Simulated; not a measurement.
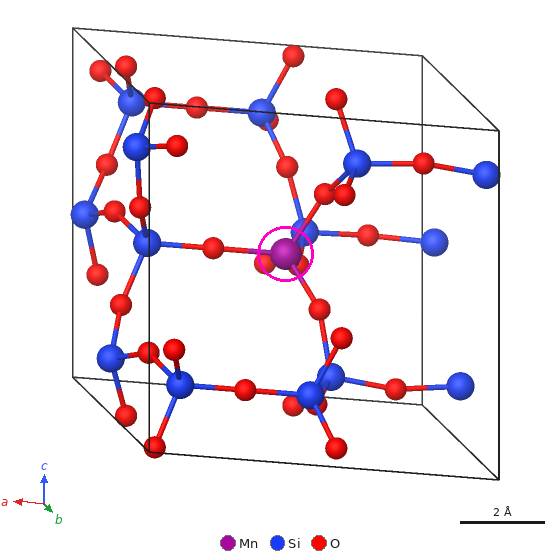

View from a general direction, drawn as a ball-and-stick model. Thin lines show the supercell, with boundary atoms drawn in all their periodic places. The host is SiO₂, in a cell of 36 sites, and the cell is neutral. A ring marks the defect's site.

### Where does the cell differ from the host, and how?

Manganese on a silicon site (a substitutional impurity). It is bonded to four O in a distorted tetrahedral arrangement at about 1.8 Å.

Level of theory and settings: unnamed code, DFT PBE, scalar-relativistic, plane waves, PAW, a cutoff energy of 420 eV, a 2×2×2 sampling of the Brillouin zone, Gaussian smearing of 0.01 eV, collinear spins.

### Does the defective cell carry a moment?

Yes, a net moment of 3.0 μB per cell in this solution.

The atoms were relaxed in the host's cell with DFT PBE, scalar-relativistic, plane waves, PAW.

The PBE relaxation behind this (36 atoms in its input) took 42 s on 4 threads of Arm Neoverse V1, with a peak memory of 1.9 GiB. The machine was shared, and the program was a development build.
